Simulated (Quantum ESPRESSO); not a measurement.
# A series of single points on MgSe

System: MgSe (2 atoms in the cell).
Method: Kohn-Sham DFT of a periodic cell, LDA, GBRV 1.5 LDA, no spin polarisation (Quantum ESPRESSO 7.5).

The 7 runs differ only in the geometry, by an even scaling of the cell at fixed fractional positions. The structure derives from an entry of the Crystallography Open Database.

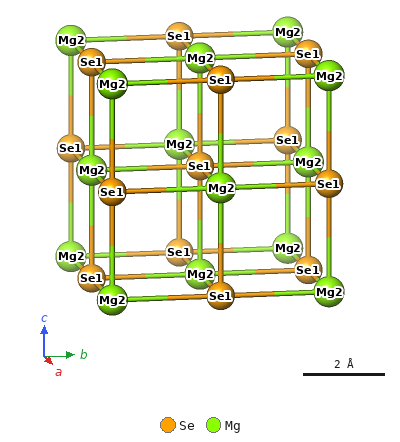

Figure 1. The structure of run 4 (ball-and-stick view of the cell 4 times as large as that of the calculation, set on its symmetry axes, seen slightly off an axis; atoms are numbered from 1 in the order of the input). An atom can appear more than once, as a periodic image.

## Input of run 4
```
&CONTROL
  calculation = 'scf'
  prefix = 'pwscf'
  outdir = './tmp'
  pseudo_dir = './pseudo'
  tstress = .true.
  disk_io = 'nowf'
/
&SYSTEM
  ibrav = 0
  nat = 2
  ntyp = 2
  ecutwfc = 45
  ecutrho = 360
  nbnd = 14
  occupations = 'smearing'
  smearing = 'fd'
  degauss = 0.00367493
/
&ELECTRONS
  conv_thr = 4d-10
  electron_maxstep = 120
  mixing_beta = 0.5
/
ATOMIC_SPECIES
Se    78.9710 se_lda_v1.uspp.F.UPF
Mg    24.3050 mg_lda_v1.4.uspp.F.UPF
CELL_PARAMETERS angstrom
   0.0000000000    2.7255000000    2.7255000000
   2.7255000000    0.0000000000    2.7255000000
   2.7255000000    2.7255000000    0.0000000000
ATOMIC_POSITIONS crystal
Se     0.5000000000    0.5000000000    0.5000000000
Mg     0.0000000000    0.0000000000    0.0000000000
K_POINTS automatic
8 8 8 0 0 0
```

Command:
```bash
OMP_NUM_THREADS=1 mpirun -n 2 pw.x -nk 2 -in pw.in > pw.out
```

Run 5 differs from it as follows:
```diff
-   0.0000000000    2.7255000000    2.7255000000
-   2.7255000000    0.0000000000    2.7255000000
-   2.7255000000    2.7255000000    0.0000000000
+   0.0000000000    2.7435501949    2.7435501949
+   2.7435501949    0.0000000000    2.7435501949
+   2.7435501949    2.7435501949    0.0000000000
```

## Results, with one run withheld

| run | volume per atom (Å³) | free energy per atom, from the lowest run given (meV) | pressure (GPa) | gap on the mesh (eV) |
| --- | --- | --- | --- | --- |
| 1 | 19.031 | 3.59 | 2.16 | 1.75 |
| 2 | 19.436 | 0.00 | 0.58 | 1.72 |
| 3 | 19.841 | 0.14 | −0.84 | 1.68 |
| 4 | 20.246 | 3.73 | −2.11 | 1.65 |
| 5 | 20.651 | ? | ? | ? |
| 6 | 21.056 | 19.82 | −4.30 | 1.59 |
| 7 | 21.461 | 31.69 | −5.23 | 1.56 |

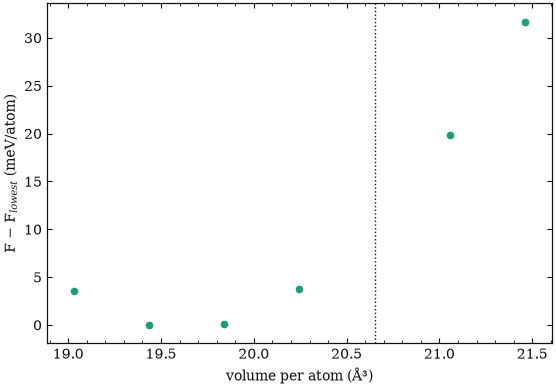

Figure 2. Free energy per atom of the runs given; the dotted line marks run 5.

What should run 5 give?

A cubic polynomial in V^(−2/3) (the Birch–Murnaghan form), fitted to the 6 runs given, misses them by at most 0.02 meV per atom. With x = V^(−2/3) − 0.13505 Å⁻², it reads F = 2.5911 − 2449.4 x + 5.0251e+05 x² + 3.119e+05 x³ (meV per atom). At run 5 it gives 10.39 meV per atom, and the run itself gives 10.39. The slope of the fit gives a pressure −dF/dV of −3.20 GPa there, and the run prints −3.26 GPa. The two needn't agree exactly: the fit is approximate, and the printed stress is taken on a finite basis. The fit has its minimum at 19.617 Å³ per atom, where V d²F/dV² gives 69.3 GPa: the bulk modulus at this level, since symmetry fixes the shape and the positions. The gap on the mesh goes, without turning, from 1.75 eV in run 1 to 1.56 eV in run 7; run 5 has 1.62 eV. These are gaps of this functional on this mesh, which can miss the band edges; they aren't the measured gap.

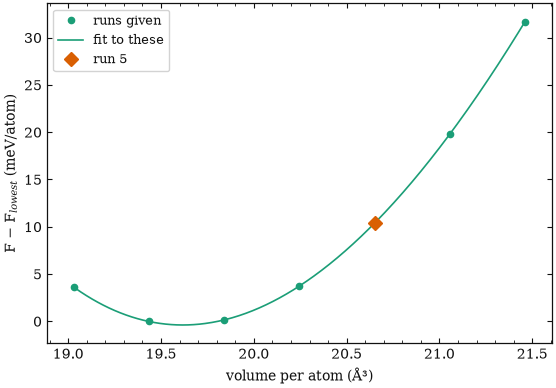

Figure 3. The fit and the withheld run.

## Some lines of the output (run 5)
```
[...]
     unit-cell volume          =     278.7182 (a.u.)^3
     number of k points=    29  Fermi-Dirac smearing, width (Ry)=  0.0037
     total energy              =    -168.41631806 Ry
     total energy              =    -168.43835690 Ry
     total energy              =    -168.43837361 Ry
     total energy              =    -168.43843608 Ry
     total energy              =    -168.43844831 Ry
     total energy              =    -168.43844891 Ry
     total energy              =    -168.43844894 Ry
     the Fermi energy is     6.5706 ev
!    total energy              =    -168.43844894 Ry
     The total energy is F=E-TS. E is the sum of the following terms:
     Computing stress (Cartesian axis) and pressure
          total   stress  (Ry/bohr**3)                   (kbar)     P=      -32.64
```

Cost: 7 timed runs behind this (LDA single point; inputs of 2 atoms) took 8.3 to 9.7 s of wall time each (median 8.7 s), on 2 MPI ranks of AMD EPYC 7R43 (Zen 3). The hosts were shared, so the times are rough.
